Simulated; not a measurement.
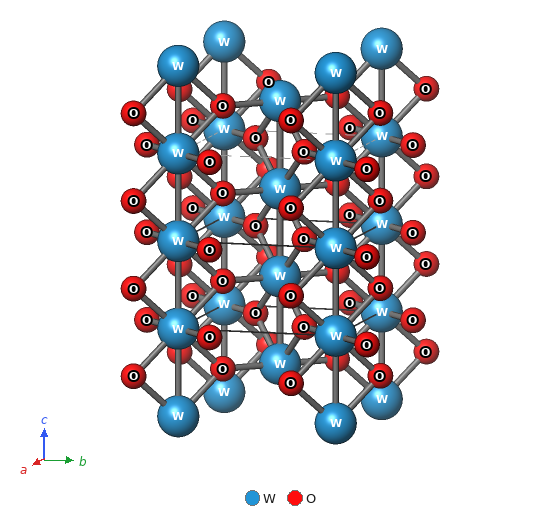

The compound is WO₂ (space group P4_2/mnm, No. 136), taken as coordinates from a relaxation with DFT PBE, scalar-relativistic, plane waves, PAW.

Bonds are taken as O–W below 2.3 Å and W–W below 3 Å; no other contact counts. The graph is simplified in the usual way: terminal and isolated atoms are pruned, two-connected atoms become edges.

What kind of net remains, and which atoms are its nodes?

A binodal (3,8)-connected, three-periodic net: O is a 3-connected node; W is an 8-connected node, in the ratio 2:1.

Is the net interpenetrated?

It is a single net, without interpenetration.

Give the point symbol of each node (shortest cycle at each angle).

O: 3·5²; W: 3⁴·4²·5⁶·6¹²·7³·8.

Run time: a run of the PBE cell relaxation behind this (6 atoms in its input) took 89 s on one thread of Arm Neoverse V1. The host was shared with other jobs. The program was a development build.
